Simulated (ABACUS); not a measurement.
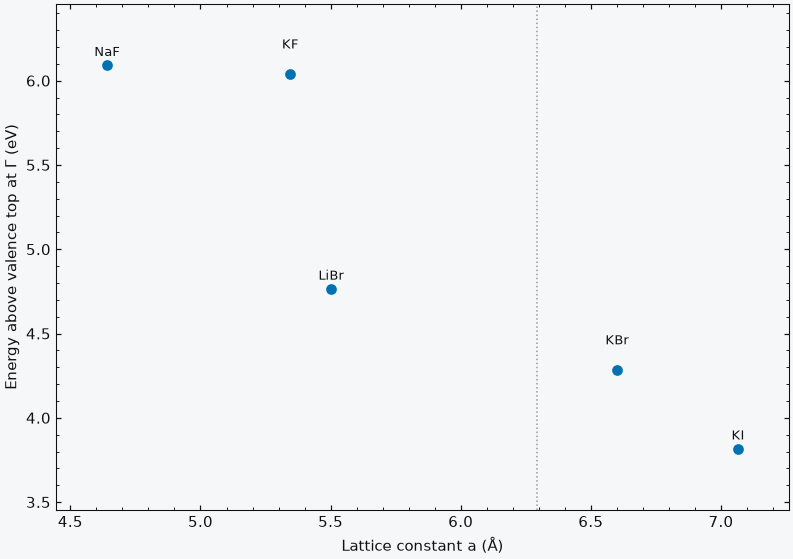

Lowest conduction level at Γ, counted from the valence-band top at Γ, for six rocksalt crystals against the lattice constant, each in its database cell. All by ABACUS with PBEsol, without spin-orbit coupling, no moments; potentials: SSSP 1.3 efficiency PBE (NaF); GBRV ultrasoft 1.5 PBEsol (KF and KCl); PseudoDojo NC SR 0.4.1 PBEsol standard (LiBr and KBr); PseudoDojo NC SR 0.5 PBE stringent (KI).

| compound | a (Å) | k mesh | Γ (eV) |
| --- | --- | --- | --- |
| NaF | 4.640 | 8×8×8 | 6.09 |
| KF | 5.344 | 7×7×7 | 6.04 |
| LiBr | 5.501 | 8×8×8 | 4.77 |
| KBr | 6.600 | 7×7×7 | 4.28 |
| KI | 7.066 | 6×6×6 | 3.82 |

**KCl (a = 6.293 Å, dotted line) is left out. Estimate its value at Γ.**

A straight line through the other values at Γ gives 4.55 eV. The run gives 5.03 eV at Γ, so the line misses by 0.47 eV: a straight line in the lattice constant doesn't capture this level.

**Does the value at Γ follow the lattice constant?**

Loosely: it tends to fall by about 0.9 eV per Å (correlation −0.90). More than one element changes from compound to compound, so size isn't the only cause. The lowest value is 3.82 eV (KI) and the highest 6.09 eV (NaF).

LDA, GGA and most meta-GGA functionals understate gaps. Spin-orbit coupling is left out, which matters for I and Br. NaF and KI: the potentials were made for another functional. The cells are as the databases list them, so they lie at different pressures for this functional.

Wall time of the runs with 2 atoms in the input: PBEsol single point (2 runs), 4 to 4.3 s each; PBEsol band structure (4 runs), 9.4 to 18 s each. They ran on 4 MPI ranks of various AMD EPYC and Intel Xeon processors. Launch command of the longest: `OMP_NUM_THREADS=1 mpirun -np 4 abacus > log`. This isn't a like-for-like benchmark. The hosts were shared with other jobs, which can slow a run.
